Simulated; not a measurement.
Fermi surface of LaCu2 in space group P6/mmm from first principles.

Input file:

```yaml
crystal:
  lattice:
    - [4.345, 0.0, 0.0]
    - [-2.1725, 3.76288038, 0.0]
    - [0.0, 0.0, 3.819]
  atoms:
    - { symbol: La, position: [0.0, 0.0, 0.0] }
    - { symbol: Cu, position: [0.33333333, 0.66666667, 0.5] }
    - { symbol: Cu, position: [0.66666667, 0.33333333, 0.5] }
basis:
  ecutwfc: 420
kpoints:
  mp_grid: { grid: [12, 12, 10] }
hamiltonian:
  xc: lda
scf:
  occupations: { method: gaussian, width: 0.05 }
output:
  forces: true
  eigenvalues: true
  eigenstates:
    nscf_kmesh: { grid: [30, 30, 24] }
    top_band: c6
    de_dk: true
    localisation: true
  stress: true
checkpoint:
  write: ck
  compress: false
  write_wavefunctions: false
  write_every: 100000
```

Run with:

```sh
dft run input.yaml --threads 1 --pin off --max-ram 3072MiB --backend cpu --events-out ev --progress --plain --runs-dir out
```

Method: DFT LDA, scalar-relativistic, plane waves, PAW; levels and slopes on a dense k mesh at the converged density. No spin polarisation. Mesh 30×30×24, interpolated with the band slopes. The geometry was not relaxed (residual pressure −6 GPa).

Three bands cross the Fermi level; this is a three-dimensional metal. The density of states at the Fermi level is 1.8 states/eV per primitive cell. The intraband plasma frequencies along the cartesian axes x, y and z of the cell as given are 5.3, 5.3 and 4.0 eV.

Band 24: one hole pocket centred at Γ (2.3 % of the zone); mean Fermi speed 5.5 × 10⁵ m/s; weight Cu (59 %) and La (41 %).
Band 25: two hole pockets centred at H (each 1.7 % of the zone) and a multiply connected open sheet, with filled and empty regions both running through the repeated zones in all directions (the band is filled at K and L and empty at Γ, A, H and M); mean Fermi speed 5.3 × 10⁵ m/s.
Band 26: three electron pockets centred at L (each 0.67 % of the zone); weight Cu (63 %) and La (37 %).
A pocket cut by a face of the zone is counted once with the part on the opposite face.
Weights are shares of the states' density in the atoms' Voronoi cells.

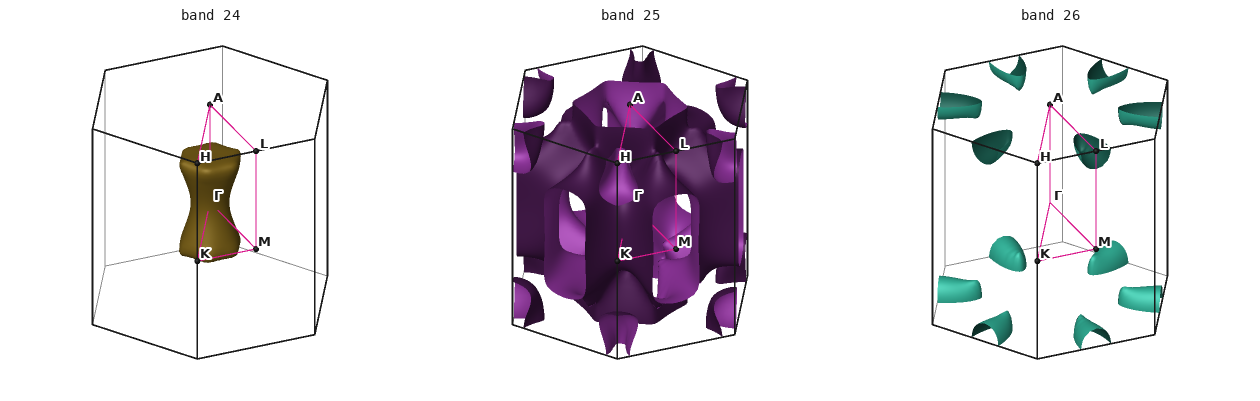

Each panel holds one band. The brighter face of a sheet looks towards empty states.

Spin-orbit coupling is left out; with La it can split, shift or remove sheets. Necks and pockets thinner than about two mesh steps aren't resolved, so separate pockets may in truth be joined.

Cost: the run behind this (3 atoms in its input) took 1.9 min of wall time on one thread of Arm Neoverse V1, with a peak memory of 1.2 GiB. The host was shared, so the time is rough. The program was a development build.
